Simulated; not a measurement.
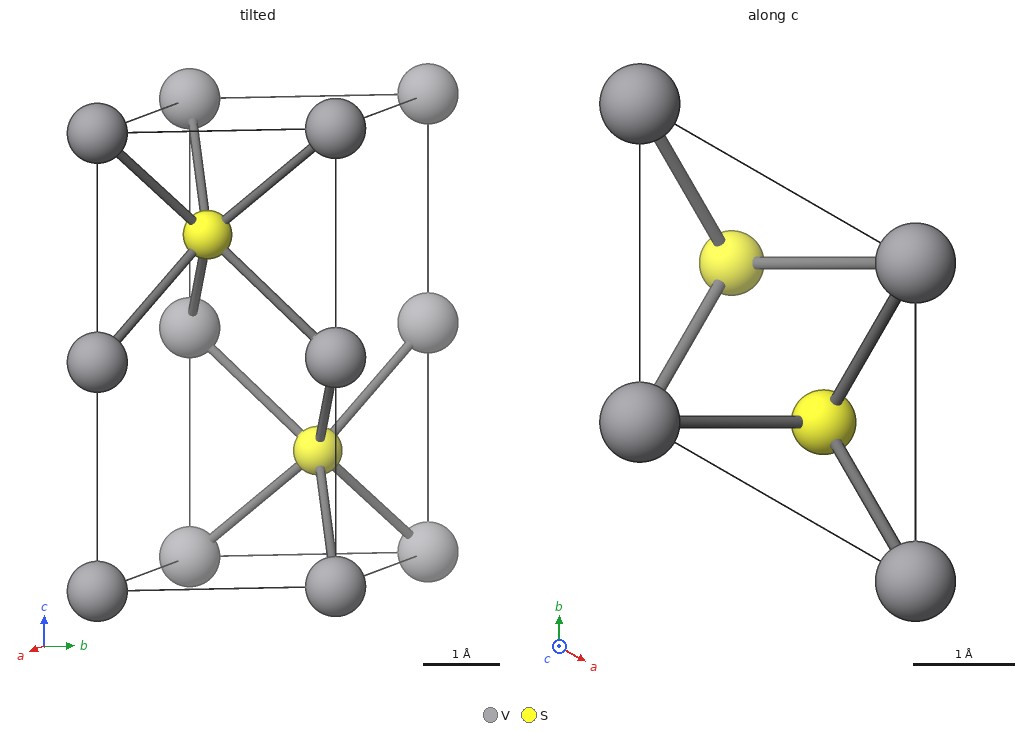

Ball-and-stick drawing of the structure, looking slightly off an axis and along the c axis. The frame is the conventional unit cell; atoms at its boundary are shown with their periodic copies. Cell: a = 3.17 Å, b = 3.17 Å, c = 6.12 Å, α = 90.00°, β = 90.00°, γ = 120.00°.

The starting point was a structure as deposited in the Crystallography Open Database. Earlier steps of the study may have refined or changed the cell and positions. It was run through an electronic-structure code as a DFT input.

> Describe the arrangement of the atoms.

The formula is VS. It is primitive hexagonal, space group P6_3/mmc (No. 194). It belongs to the family called nickel arsenide (NiAs) type. The cell has 4 atoms, namely 2 V, 2 S. Around each V lie six S in a distorted octahedral arrangement at about 2.4 Å. S is linked to six V in a trigonal prismatic arrangement at about 2.4 Å. Some metal-metal contacts may not be counted. The bonds build a three-dimensional framework.

The calculation: DFT PBE, scalar-relativistic, plane waves, PAW, with a 420 eV plane-wave basis, a 12×12×8 sampling of the Brillouin zone, Gaussian smearing of 0.1 eV, no spin polarisation.

> Does it come out as a metal, or with a gap?

No gap: in this calculation bands cross the Fermi level.

> How charged are the atoms, by the Bader scheme?

V +1.21 e; S -1.21 e.

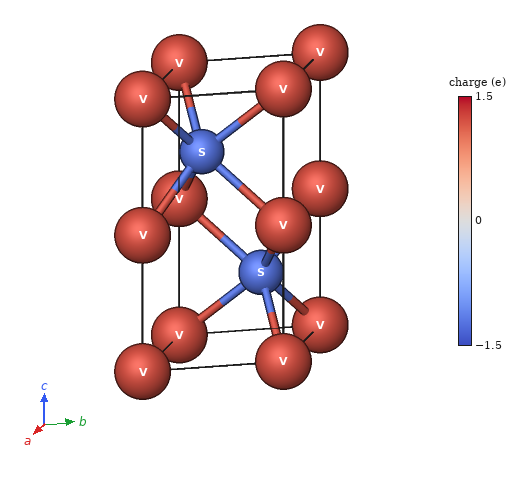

The atoms coloured by those charges. The run's cell of 4 atoms is drawn.

> Is this an equilibrium geometry for the method given?

Yes. All forces vanish to within 0.01 eV/Å. The pressure is 0.0 GPa, close to zero.

Run time: the PBE single point behind this (4 atoms in its input) needed 2.1 min of wall time on one thread of Intel Xeon at 2.5 GHz (Skylake/Cascade Lake), with a peak memory of 0.51 GiB. Command: `dft run input.yaml --threads 1 --pin off --max-ram 2560MiB --backend cpu --events-out ev --progress --plain --runs-dir out`. The host was shared, and the program was a development build.
